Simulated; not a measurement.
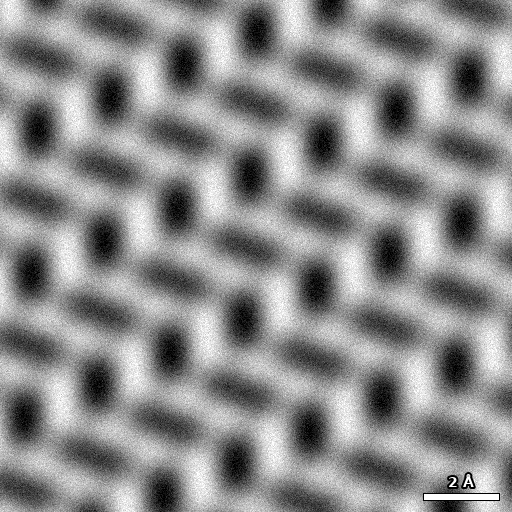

Phase-contrast TEM-like image of As (Cmce, No. 64). Simulated in the weak-phase-object approximation with neutral-atom potentials: 80 kV, Cs = 10 µm, defocus −78 Å (negative is underfocus), defocus spread 15 Å, aperture 0.92 1/Å. Shot noise was added. Model: the end point of a relaxation with the program, DFT PBE, scalar-relativistic, plane waves, PAW.

```
As
1.0
     3.69929    0.00000    0.00000
     0.00000   11.42324    0.00000
     0.00000    0.00000    4.68947
As
8
Direct
  0.00000 0.89422 0.93067
  0.50000 0.89422 0.56933
  0.50000 0.60578 0.06933
  0.00000 0.60578 0.43067
  0.50000 0.39422 0.93067
  0.00000 0.39422 0.56933
  0.00000 0.10578 0.06933
  0.50000 0.10578 0.43067
```

Question: Which beam direction gives this image, [110], [101], [111] or [100]? (Directions equivalent by symmetry count as one.)

Answer: [111]. The projected cells are 3.52 × 4.69 Å, 90° for [110]; 2.90 × 5.89 Å, 104° for [101]; 2.18 × 3.54 Å, 97° for [111]; 4.69 × 5.71 Å, 90° for [100], and the image repeats as the [111] one does.

The PBE cell relaxation behind this (4 atoms in its input) took 2.7 min (wall time) on one thread (processor not recorded). The program was a development build.
